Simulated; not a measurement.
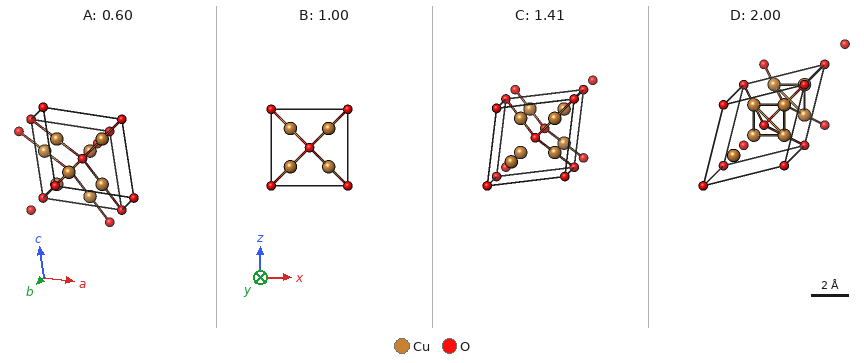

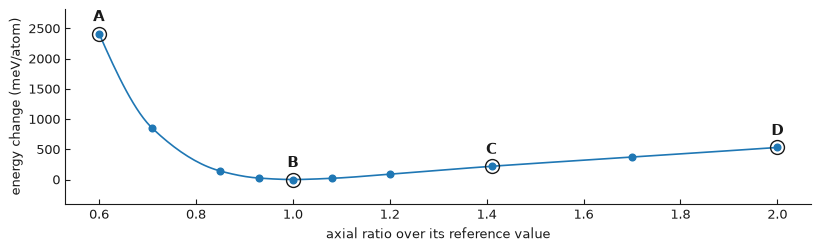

Energy scan for solid Cu2O (Pn-3m), in which the ratio of the cell's length along [111] to its lengths across, counted as 1 for the reference, is changed at fixed volume (a trigonal path), with the atoms kept at their fractional coordinates. x, y and z are the Cartesian axes of the input. The lettered frames are marked on the plot. Style: ball-and-stick. Shown: the cell of the calculation, repeated 1 × 2 × 1 with one cell outlined, along the b axis.

These are results of an electronic-structure code, DFT PBEsol, scalar-relativistic, plane waves, PAW, not measurements. (plane-wave cutoff 420 eV; k-point mesh 10 × 10 × 10; occupations gaussian; smearing width 0.05 eV; no spin polarisation). Energies (free energies at the smearing named) are counted from the relaxed crystal.

Read off the main features of the energy profile.

Of the computed points the lowest is at the relative ratio 1.00, 0 meV/atom. The distortion takes the space group from Pn-3m to R-3m. At the relative ratio 2.00 the cell of the drawing goes a 4.222 → 4.739 Å, b 4.222 → 4.739 Å, c 4.222 → 4.739 Å, α 90.0° → 60.0°, β 90.0° → 60.0°, γ 90.0° → 60.0°. The band gap on the mesh, 0.56 eV in the reference, closes at 0.60.

The computed points:

```tsv
axial ratio over its reference value	energy change (meV/atom)
0.60	2415
0.71	848
0.85	141
0.93	24
1.00	0
1.08	20
1.20	88
1.41	219
1.70	370
2.00	530
```

Run times: 10 of the runs behind this (PBEsol single point; inputs of 6 atoms) took 8.6 to 25 s of wall time each (median 18 s), on one thread of virtual AMD Turin (Zen 5). Launch command: `dft run input.yaml --threads 1 --pin off --max-ram 2560MiB --backend cpu --events-out ev --progress --plain --runs-dir out`. The hosts were shared, so the times are rough. The program was a development build.
